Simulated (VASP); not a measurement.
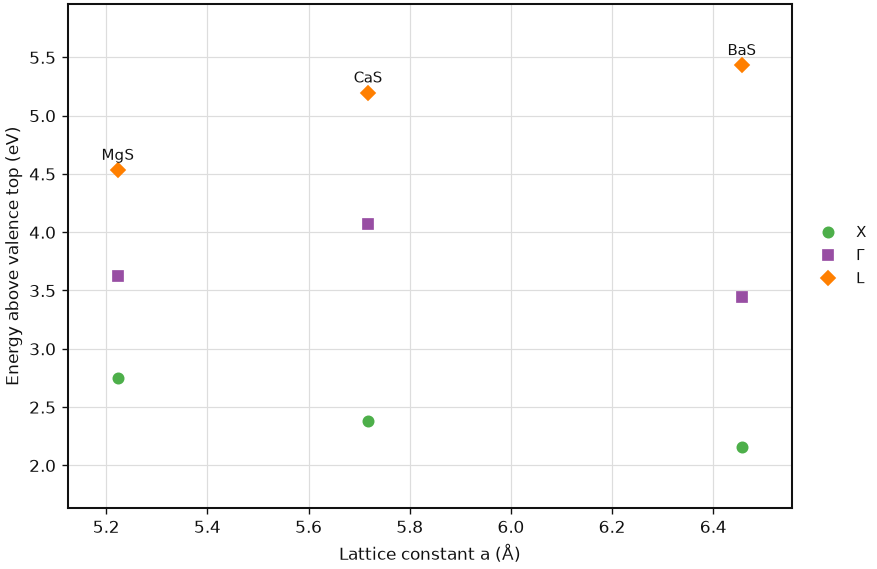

Lowest conduction level at each named k point, counted from the valence-band top at Γ, for three rocksalt crystals against the lattice constant, each in the cell that this method relaxed. All by VASP with PBE, without spin-orbit coupling, no moments; potentials: VASP PAW PBE potentials, release 64 (Mg, S) (MgS); VASP PAW PBE potentials, release 64 (Ca_sv, S) (CaS); VASP PAW PBE potentials, release 64 (Ba_sv, S) (BaS).

**How does the value at Γ change from Mg to Ba?**

MgS 3.62, CaS 4.07 and BaS 3.44 eV: it doesn't move in one direction down the group.

**With the valence top at Γ, which of these have their lowest conduction level there too?**

Not one of them; MgS has it at X, CaS has it at X and BaS has it at X.

| compound | a (Å) | k mesh | X (eV) | Γ (eV) | L (eV) |
| --- | --- | --- | --- | --- | --- |
| MgS | 5.223 | 10×10×10 | 2.75 | 3.62 | 4.53 |
| CaS | 5.718 | 8×8×8 | 2.38 | 4.07 | 5.20 |
| BaS | 6.457 | 8×8×8 | 2.16 | 3.44 | 5.43 |

LDA, GGA and most meta-GGA functionals understate gaps. The cell was derived from a database entry in an earlier step, so it needn't be the measured one. BaS: spin-orbit coupling is left out, which matters for Ba.

Timing: 3 timed runs behind this (PBE cell relaxation; inputs of 2 atoms) needed 7.6 to 32 s of wall time each, on one MPI rank of AMD EPYC 9R45 (Zen 5) or Intel Xeon 6975P-C (Granite Rapids). Launch command: `mpirun -np 1 vasp_std > vasp.out`. The hosts were shared with other jobs, which can slow a run.
